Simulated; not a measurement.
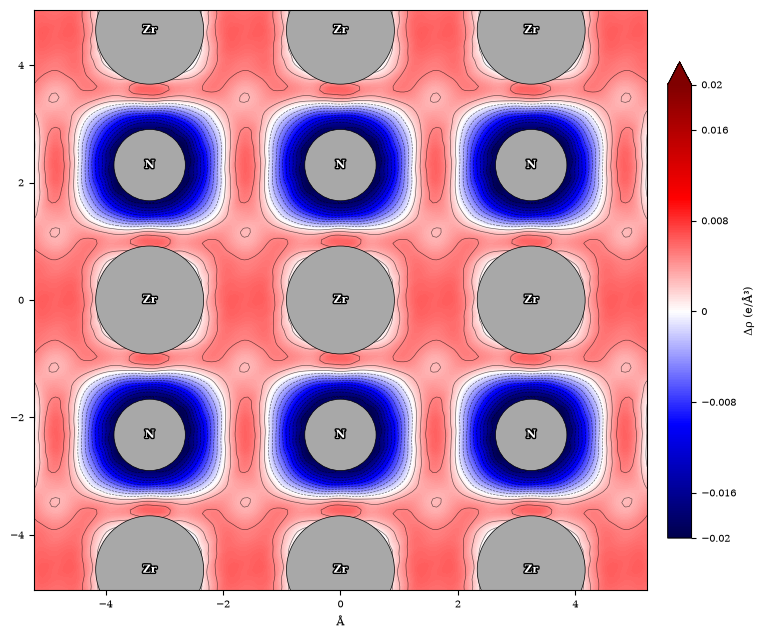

ZrN. Difference of the valence pseudo-densities of two functionals at the same geometry, on the (101̄) plane of the calculation cell: PBE less r2SCAN.

Both computed with an electronic-structure code (plane waves, PAW), on the same k-point mesh. Grey discs cover the atomic cores.

```xyz
2
Lattice="0.0000 2.2974 2.2974 2.2974 0.0000 2.2974 2.2974 2.2974 0.0000" Properties=species:S:1:pos:R:3 pbc="T T T"
Zr    2.2974    2.2974    2.2974
N     0.0000    0.0000    0.0000
```

What does the difference map show?

Against r2SCAN, PBE gives more density around Zr (+0.004 e/Å³ on average at 1.2 Å from the nucleus) and less density around N (−0.016 e/Å³ on average at 0.8 Å from the nucleus).

Cost: of two timed runs behind this, the shorter needed 18 s of wall time and the longer 30 s, on one thread of Arm Neoverse V1 or Intel Xeon Platinum 8259CL (Skylake/Cascade Lake). Shared hosts; development build.
